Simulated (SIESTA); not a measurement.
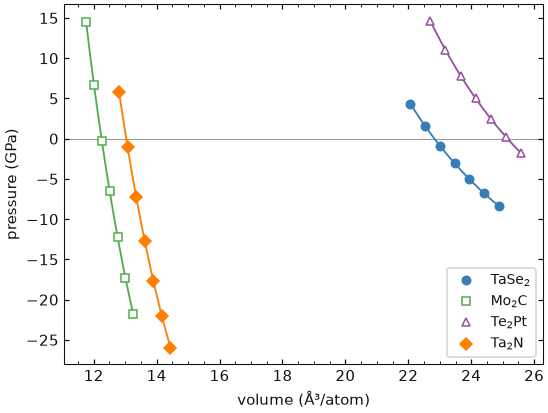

Plotted: pressure against volume, with one curve for each compound, for Mo₂C, Ta₂N, TaSe₂ and Te₂Pt (all in space group P-3m1 (No. 164)).

Computed with SIESTA 5.4.2: DFT in numerical atomic orbitals with pseudopotentials, no spin polarisation; energies at scaled volumes of the given cell, shape and fractions fixed, counted from the fit's minimum, third-order Birch-Murnaghan fit. Level: LDA.

- occupations: Fermi–Dirac
- smearing width: 0.05 eV
- potentials: PseudoDojo 0.4 standard, converted to PSML, two zetas on semicore shells

Settings that differ: TaSe2: k mesh 9×9×4; Mo2C: k mesh 10×10×6; Te2Pt: k mesh 8×8×5; Ta2N: k mesh 10×10×6.

> Order the curves by fitted equilibrium volume, smallest first.

Mo₂C 12.246, Ta₂N 13.032, TaSe₂ 22.829, Te₂Pt 25.151 Å³/atom.

> Order the curves by fitted bulk modulus, smallest first.

Te₂Pt 110.5, TaSe₂ 117.7, Ta₂N 317.3, Mo₂C 326.1 GPa.

Caveats: mulliken charges of long orbitals; short basis over semicore shells (TaSe2, Te2Pt, Ta2N); spin-orbit coupling left out, heavy elements (Te2Pt); shape and atomic fractions are frozen while scaling, which makes layered, chain and framework solids too stiff.

The computed values:

TaSe₂:
```
volume (Å³/atom)  pressure (GPa)
           22.06            4.35
           22.53            1.60
           23.00           -0.86
           23.47           -3.05
           23.94           -5.02
           24.41           -6.79
           24.88           -8.36
```

Mo₂C:
```
volume (Å³/atom)  pressure (GPa)
           11.76           14.56
           12.01            6.71
           12.26           -0.25
           12.51           -6.55
           12.76          -12.21
           13.01          -17.29
           13.26          -21.80
```

Te₂Pt:
```
volume (Å³/atom)  pressure (GPa)
           22.69           14.66
           23.18           11.05
           23.66            7.84
           24.14            5.00
           24.63            2.46
           25.11            0.20
           25.59           -1.83
```

Ta₂N:
```
volume (Å³/atom)  pressure (GPa)
           12.80            5.81
           13.08           -1.07
           13.35           -7.23
           13.62          -12.75
           13.89          -17.67
           14.17          -22.05
           14.44          -25.97
```

Wall time of the runs with 3 atoms in the input, where recorded: LDA single point (6 runs), 74 to 91 s each; LDA equation of state (4 runs), 6.6 to 19 min each. They ran on one thread of various AMD EPYC, Arm Neoverse and Intel Xeon processors. Each time covers all that its run computed. The hosts were shared with other jobs.
